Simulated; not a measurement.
## CoO: a changed input and its effect

System: CoO (P1, 4 atoms in the cell).
Method of run 1: DFT PBE+U, scalar-relativistic, plane waves, PAW, Ueff = 3.32 eV on Co d, spin-polarised.

The structure derives from a Materials Project entry. Text and figures count atoms from 1; the logs count them from 0 in places.

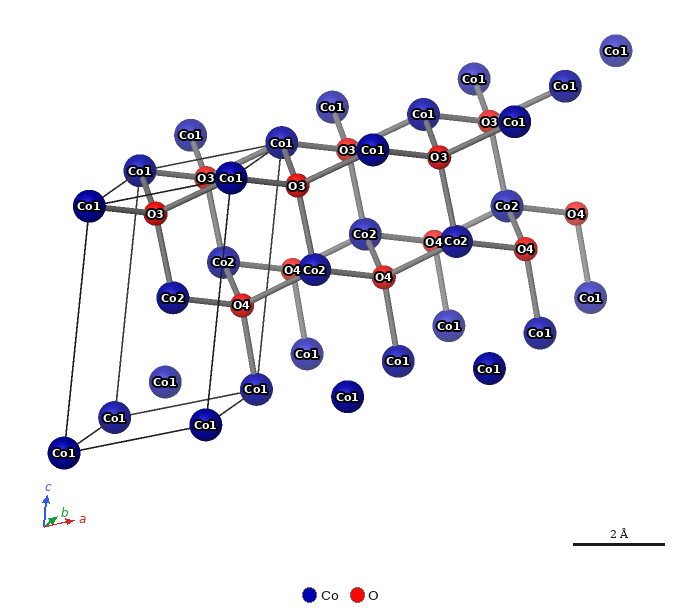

The structure (ball-and-stick view of the cell of the calculation, set on other vectors, repeated 3 × 2 × 1, seen slightly off an axis; atoms are numbered from 1 in the order of the input).

## Input, run 1
```yaml
crystal:
  lattice:
    - [-1.6022198417, 2.7751261707, 0.0]
    - [-3.2044396834, 0.0, 0.0]
    - [-1.6022198417, 0.9250420569, 5.1329417806]
  atoms:
    - { symbol: Co, position: [0.00051227, 0.00051227, 0.99846319], spin: -2.33 }
    - { symbol: Co, position: [0.50050941, 0.50050941, 0.49847177], spin: 2.33 }
    - { symbol: O, position: [0.62450447, 0.5932977662, 0.12648659], spin: -0.09 }
    - { symbol: O, position: [0.1244745, 0.1244745, 0.6265765], spin: 0.09 }
magnetization:
  spin_polarized: true
basis:
  ecutwfc: 500
  fft_grid_basis: typed
kpoints:
  mp_grid: { grid: [12, 12, 10] }
hamiltonian:
  xc: pbe
  hubbard: { sites: [{ species: Co, l: d, u_eff: 3.32 }] }
  pseudopotentials: { kind: paw }
scf:
  occupations: { method: gaussian, width: 0.05 }
output:
  forces: true
  stress: true
  eigenvalues: true
  bader: true
  write_density: true
  volumetric_format: npy
  populations: true
```

Command:
```bash
dft run input.yaml --threads 2 --pin off --max-ram 4096MiB --backend cpu --events-out ev --progress --plain --runs-dir out
```

Hardware: 2 threads of Arm Neoverse N1, 98 GiB of memory available, shared host.

## Output, shortened to warnings, some set-up lines, iterations and results (run 1)
```
Basis set: ecut = 500 eV, 1141 PW (Γ), exchange–correlation on 48×48×80 points (8 copies of the dense FFT grid, shifted against one another)
Symmetry: 1 space group operations
k-points: 724 of 1440 (time reversal used)
Initial density: superposition of atomic densities (chi_scale 0.1, normalization cell, long waves kept (reshape's long-wave potential 0.00 eV rms))
[...]
SCF iter   1: F=—  HF=-11385.199356 eV  |F-HF|=—  |Δ(HF+E_count)|=         —  Δρ=2.00e-1 (↑1.99e-1 ↓2.00e-1)  dr2=4.96e1  dr2_m=2.39e0  M=-0.002 μB ∫|m|=3.032 μB  β_m=0.30  …
SCF iter   2: F=—  HF=-11380.742608 eV  |F-HF|=—  |Δ(HF+E_count)|=    4.46e0  Δρ=8.08e-2 (↑8.02e-2 ↓8.08e-2)  dr2=2.30e0  dr2_m=1.51e0  M=-0.002 μB ∫|m|=5.118 μB  β_m=1.00  …
SCF iter   3: F=—  HF=-11380.944352 eV  |F-HF|=—  |Δ(HF+E_count)|=   2.02e-1  Δρ=3.62e-2 (↑3.62e-2 ↓3.62e-2)  dr2=1.04e0  dr2_m=3.50e-2  M=0.000 μB ∫|m|=5.221 μB  β_m=1.00  …
SCF iter   4: F=—  HF=-11382.112576 eV  |F-HF|=—  |Δ(HF+E_count)|=    1.17e0  Δρ=3.54e-2 (↑3.52e-2 ↓3.54e-2)  dr2=1.25e0  dr2_m=8.08e-3  M=0.000 μB ∫|m|=5.148 μB  β_m=0.30  …
SCF iter   5: F=—  HF=-11382.309287 eV  |F-HF|=—  |Δ(HF+E_count)|=   1.97e-1  Δρ=1.42e-2 (↑1.42e-2 ↓1.41e-2)  dr2=1.03e-1  dr2_m=3.30e-2  M=0.000 μB ∫|m|=5.331 μB  β_m=0.41  …
[... 8 lines ...]
SCF iter  14: F=—  HF=-11383.105460 eV  |F-HF|=—  |Δ(HF+E_count)|=   2.83e-6  Δρ=3.53e-5 (↑3.53e-5 ↓2.59e-5)  dr2=5.41e-7  dr2_m=1.21e-7  M=0.000 μB ∫|m|=5.491 μB  β_m=0.99  …
SCF iter  15: F=—  HF=-11383.105464 eV  |F-HF|=—  |Δ(HF+E_count)|=   4.00e-6  Δρ=2.70e-5 (↑2.68e-5 ↓2.70e-5)  dr2=6.49e-7  dr2_m=3.36e-8  M=0.000 μB ∫|m|=5.491 μB  β_m=0.99  …
SCF iter  16: F=—  HF=-11383.105465 eV  |F-HF|=—  |Δ(HF+E_count)|=   1.02e-6  Δρ=1.85e-5 (↑1.85e-5 ↓1.37e-5)  dr2=2.62e-7  dr2_m=1.42e-8  M=0.000 μB ∫|m|=5.491 μB  β_m=1.00  …
SCF iter  17: F=-11383.105465 eV  HF=-11383.105465 eV  |F-HF|=3.67e-8  |Δ(HF+E_count)|=   2.37e-7  Δρ=9.72e-6 (↑9.47e-6 ↓9.72e-6)  dr2=9.55e-8  dr2_m=8.07e-9  M=0.000 μB …
SCF 1 converged in 17 iterations: F = -11383.105465 eV  dr2 = 9.55e-8
SCF converged after 17 iterations
Magnetization: 0.0000 μB (23.0000 up, 23.0000 down)
Absolute magnetization: 5.4865 μB (∫|ρ↑−ρ↓|, with the PAW one-centre terms)
Spin contamination: 2.8710 ħ² per cell (⟨S²⟩ above its minimum at these occupations)
Per-site moments (μB) at R_I (Å): [(-2.313603349394797, 0.7765739338640198), (2.333515704466385, 0.788697992113243), (-0.09186179369747492, 0.7765739338640198), (0.09039053860985138, 0.7874100006093917)]
Free energy (F): -11383.105465 eV
Harris-Foulkes:  -11383.105465 eV  (|F-HF|=3.67e-8)
Internal energy: -11383.105465 eV  (E = F + TS)
E sigma→0 (E₀):  -11383.105465 eV
Fermi energy:    11.057456 eV
--- Per-component energies (eV) ---
  E_band       = -754.348009
  E_kinetic    = 1239.080033
  E_local      = -7752.158037  (includes V_loc(G=0)·N_el)
  E_nonlocal   = 1027.483470
  E_hartree    = 3199.720235
  E_xc         = -458.119563
  E_vxc        = -588.624347  (∫ρ·V_xc dr)
  E_hubbard    = 1.417307  (on-site DFT+U / exact-exchange correction)
  E_vhub       = -21.523151  (the Hubbard potential's part of the band-sum identity)
  E_paw        = -3354.413984  (= ΣΔE_a)
  E_vpaw       = -1058.043233  (= ΣTr[D̂ρ^β])
  E_aug_tail   = 0.002219  (compensation charges beyond the density's cutoff)
  E_ewald      = -5286.117145
  E_smearing   = -0.000000  (= −TS)
  E_closure    = 0.000000  (closes the sum)
  Σ components = -11383.105465   (vs F -11383.105465, Δ=0.00e0)
--- Forces (eV/Å), atoms counted from 1 ---
  atom   1  Co     0.93251468     0.16406961     0.01231904
  atom   2  Co     0.01744914    -0.00069281     0.06948389
  atom   3  O     -0.98748350    -0.16506352     0.02913276
  atom   4  O      0.03754898     0.00167966    -0.11093328
  max |Σ_I F_I| component: 2.93e-5 eV/Å
--- Stress (GPa, compression-positive) ---
       10.729463       2.832226      -1.933784
        2.832249      10.306661      -0.411951
       -1.934587      -0.411762      11.731723
  P = ⅓ Tr σ = 10.9226 GPa (109.226 kbar)
Occupation matrices written to [file]
--- Löwdin populations: 4 sites ---
  site symbol       q [e]    m [muB]
     0     Co     15.8520    -2.5497
     1     Co     15.8502     2.5531
     2      O      7.0055    -0.1451
     3      O      7.0072     0.1418
  spilling = 0.006198 (of n_electrons = 46.000000)
--- Bader charges: 4 sites ---
  site symbol  charge [e]  shift [e]    m [muB]
     0     Co      1.2191     0.0023    -2.5949
     1     Co      1.2201     0.0022     2.5980
     2      O     -1.2193     0.0022    -0.1250
     3      O     -1.2199     0.0022     0.1219
  estimated error of the sums over rays = 2.7e-4 e
```

The input of run 2 differs as follows (lines with − go, lines with + come):
```diff
-    - { symbol: Co, position: [0.00051227, 0.00051227, 0.99846319], spin: -2.33 }
-    - { symbol: Co, position: [0.50050941, 0.50050941, 0.49847177], spin: 2.33 }
-    - { symbol: O, position: [0.62450447, 0.5932977662, 0.12648659], spin: -0.09 }
-    - { symbol: O, position: [0.1244745, 0.1244745, 0.6265765], spin: 0.09 }
+    - { symbol: Co, position: [0.00051227, 0.00051227, 0.99846319], spin: -3.0 }
+    - { symbol: Co, position: [0.50050941, 0.50050941, 0.49847177], spin: 3.0 }
+    - { symbol: O, position: [0.62450447, 0.62450447, 0.12648659] }
+    - { symbol: O, position: [0.1244745, 0.1244745, 0.6265765] }
+  elf: true
```

How does run 2 compare with run 1?

With the same functional and potentials, run 2 lies 12.2 meV per atom lower. The gap on the mesh goes from 0.93 to 0.99 eV. The pressure goes from 10.92 to 10.48 GPa. The largest force goes from 1.002 to 0.103 eV/Å. The irreducible k-points go from 724 to 398.

## Output, shortened to warnings, some set-up lines, iterations and results (run 2)
```
Warning: crystal.symmetry: narrowed to the stabiliser of the k-point mesh — unitary ops 6 → 2; excluded 4 operations that carry a point of the 12×12×10 mesh (shift [0, 0, 0]) off the mesh (the run samples exactly the mesh kpoints.mp_grid names, as under crystal.symmetry.detect: false, and its converged state has the mesh's symmetry, not the crystal's; ε∞, the Born charges and the force constants …
Basis set: ecut = 500 eV, 1141 PW (Γ), exchange–correlation on 48×48×80 points (8 copies of the dense FFT grid, shifted against one another)
Symmetry: 2 space group operations
k-points: 398 of 1440 (time reversal used)
Initial density: superposition of atomic densities (chi_scale 0.1, normalization cell, long waves kept (reshape's long-wave potential 0.00 eV rms))
[...]
SCF iter   1: F=—  HF=-11383.912892 eV  |F-HF|=—  |Δ(HF+E_count)|=         —  Δρ=1.87e-1 (↑1.87e-1 ↓1.87e-1)  dr2=3.58e1  dr2_m=4.13e0  M=-0.002 μB ∫|m|=3.774 μB  β_m=0.30  …
SCF iter   2: F=—  HF=-11380.767808 eV  |F-HF|=—  |Δ(HF+E_count)|=    3.15e0  Δρ=5.04e-2 (↑5.03e-2 ↓5.04e-2)  dr2=1.47e0  dr2_m=3.30e-1  M=0.000 μB ∫|m|=5.262 μB  β_m=1.00  …
SCF iter   3: F=—  HF=-11381.334145 eV  |F-HF|=—  |Δ(HF+E_count)|=   5.66e-1  Δρ=2.95e-2 (↑2.95e-2 ↓2.95e-2)  dr2=4.71e-1  dr2_m=1.89e-2  M=0.000 μB ∫|m|=5.294 μB  β_m=1.00  …
SCF iter   4: F=—  HF=-11382.031595 eV  |F-HF|=—  |Δ(HF+E_count)|=   6.97e-1  Δρ=1.22e-2 (↑1.21e-2 ↓1.22e-2)  dr2=5.23e-2  dr2_m=4.25e-3  M=0.000 μB ∫|m|=5.343 μB  β_m=1.00  …
SCF iter   5: F=—  HF=-11382.544403 eV  |F-HF|=—  |Δ(HF+E_count)|=   5.13e-1  Δρ=9.93e-3 (↑9.93e-3 ↓9.37e-3)  dr2=7.90e-2  dr2_m=7.85e-3  M=0.000 μB ∫|m|=5.416 μB  β_m=1.00  …
[... 14 lines ...]
SCF 1 converged in 19 iterations: F = -11383.154332 eV  dr2 = 4.17e-8
SCF iter   1: F=—  HF=-11383.154332 eV  |F-HF|=—  |Δ(HF+E_count)|=         —  Δρ=5.91e-6 (↑5.91e-6 ↓3.93e-6)  dr2=4.17e-8  dr2_m=6.51e-10  M=0.000 μB ∫|m|=5.492 μB  …
SCF iter   2: F=—  HF=-11383.154332 eV  |F-HF|=—  |Δ(HF+E_count)|=   8.19e-8  Δρ=1.75e-5 (↑1.75e-5 ↓1.53e-5)  dr2=4.14e-7  dr2_m=2.88e-9  M=0.000 μB ∫|m|=5.492 μB  β_m=0.30  …
SCF iter   3: F=-11383.154332 eV  HF=-11383.154332 eV  |F-HF|=4.95e-8  |Δ(HF+E_count)|=   8.09e-8  Δρ=6.86e-6 (↑6.86e-6 ↓5.35e-6)  dr2=5.04e-8  dr2_m=4.58e-10  M=0.000 μB …
SCF 2 converged in 3 iterations: F = -11383.154332 eV  dr2 = 5.04e-8
SCF converged after 19 iterations
an eigenvalue changed by more than its tolerance at an iteration that met the thresholds in force, so the SCF went on 2 times, its first undamped step at iteration 18: the last check found none over its tolerance
Magnetization: 0.0000 μB (23.0000 up, 23.0000 down)
Absolute magnetization: 5.4871 μB (∫|ρ↑−ρ↓|, with the PAW one-centre terms)
Spin contamination: 2.8714 ħ² per cell (⟨S²⟩ above its minimum at these occupations)
Per-site moments (μB) at R_I (Å): [(-2.3313236108844047, 0.7874100006093917), (2.331684479102631, 0.7876185372767297), (-0.09053322010231764, 0.7876185372767297), (0.09049604010715727, 0.7874100006093917)]
Free energy (F): -11383.154332 eV
Harris-Foulkes:  -11383.154332 eV  (|F-HF|=3.90e-8)
Internal energy: -11383.154332 eV  (E = F + TS)
E sigma→0 (E₀):  -11383.154332 eV
Fermi energy:    11.044920 eV
--- Per-component energies (eV) ---
  E_band       = -754.163640
  E_kinetic    = 1238.910796
  E_local      = -7749.668428  (includes V_loc(G=0)·N_el)
  E_nonlocal   = 1027.456105
  E_hartree    = 3198.617393
  E_xc         = -458.092587
  E_vxc        = -588.587884  (∫ρ·V_xc dr)
  E_hubbard    = 1.409957  (on-site DFT+U / exact-exchange correction)
  E_vhub       = -21.536503  (the Hubbard potential's part of the band-sum identity)
  E_paw        = -3354.379992  (= ΣΔE_a)
  E_vpaw       = -1057.984654  (= ΣTr[D̂ρ^β])
  E_aug_tail   = 0.002254  (compensation charges beyond the density's cutoff)
  E_ewald      = -5287.409829
  E_smearing   = -0.000000  (= −TS)
  E_closure    = 0.000000  (closes the sum)
  Σ components = -11383.154332   (vs F -11383.154332, Δ=0.00e0)
--- Forces (eV/Å), atoms counted from 1 ---
  atom   1  Co    -0.00000234     0.00000135     0.10096479
  atom   2  Co    -0.00000228     0.00000132     0.09620413
  atom   3  O      0.00000167    -0.00000096    -0.09382333
  atom   4  O      0.00000156    -0.00000090    -0.10334423
  max |Σ_I F_I| component: 1.39e-6 eV/Å
--- Stress (GPa, compression-positive) ---
        9.906748      -0.000007       0.000023
       -0.000007       9.906739      -0.000013
       -0.000007       0.000004      11.624850
  P = ⅓ Tr σ = 10.4794 GPa (104.794 kbar)
Occupation matrices written to [file]
--- Löwdin populations: 4 sites ---
  site symbol       q [e]    m [muB]
     0     Co     15.8501    -2.5526
     1     Co     15.8502     2.5527
     2      O      7.0072    -0.1420
     3      O      7.0072     0.1419
  spilling = 0.006203 (of n_electrons = 46.000000)
--- Bader charges: 4 sites ---
  site symbol  charge [e]  shift [e]    m [muB]
     0     Co      1.2200     0.0022    -2.5978
     1     Co      1.2200     0.0022     2.5979
     2      O     -1.2200     0.0022    -0.1222
[...]
```

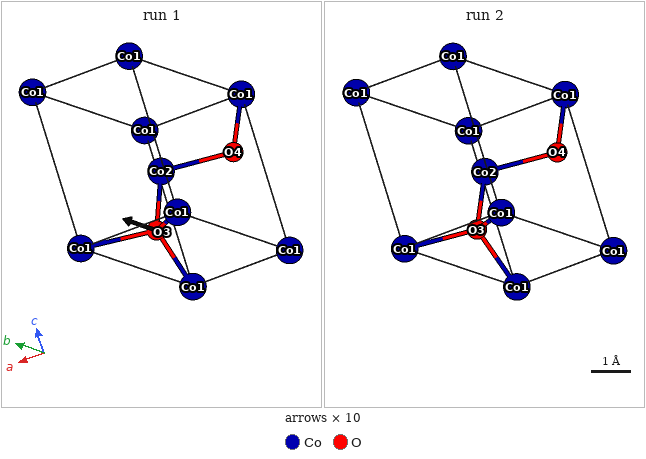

The two input geometries at one scale (ball-and-stick view of the cell of the calculation, seen at an oblique angle). The black arrows on the first give the shifts of the atoms relative to the cell, magnified 10 times. The atom that moves furthest is O3 (0.10 Å). Co stays in place. The cell doesn't change. Among the contacts that change: Co1–O3 2.046 → 1.963 Å.

## The two runs side by side

| quantity | run 1 | run 2 |
| --- | --- | --- |
| outcome | converged | converged |
| free energy per atom (eV) | −2845.7764 | −2845.7886 |
| gap on the mesh (eV) | 0.93 | 0.99 |
| net moment of the cell (μB) | 0.00 | 0.00 |
| absolute moment of the cell (μB) | 5.49 | 5.49 |
| pressure (GPa) | 10.92 | 10.48 |
| largest force (eV/Å) | 1.002 | 0.103 |
| SCF iterations | 17 | – |
| irreducible k-points | 724 | 398 |
| plane waves at Γ | 1141 | 1141 |
| wall time (shared host) | 7.6 min | 8 min |

For run 1: The cell is under a pressure of 10.9 GPa at this level, so it is not at its volume of zero pressure. For run 2: Warnings: the search outside the symmetry group is no proof of a minimum; the k-point mesh lowers the symmetry that the run can use. The cell is under a pressure of 10.5 GPa at this level, so it is not at its volume of zero pressure.
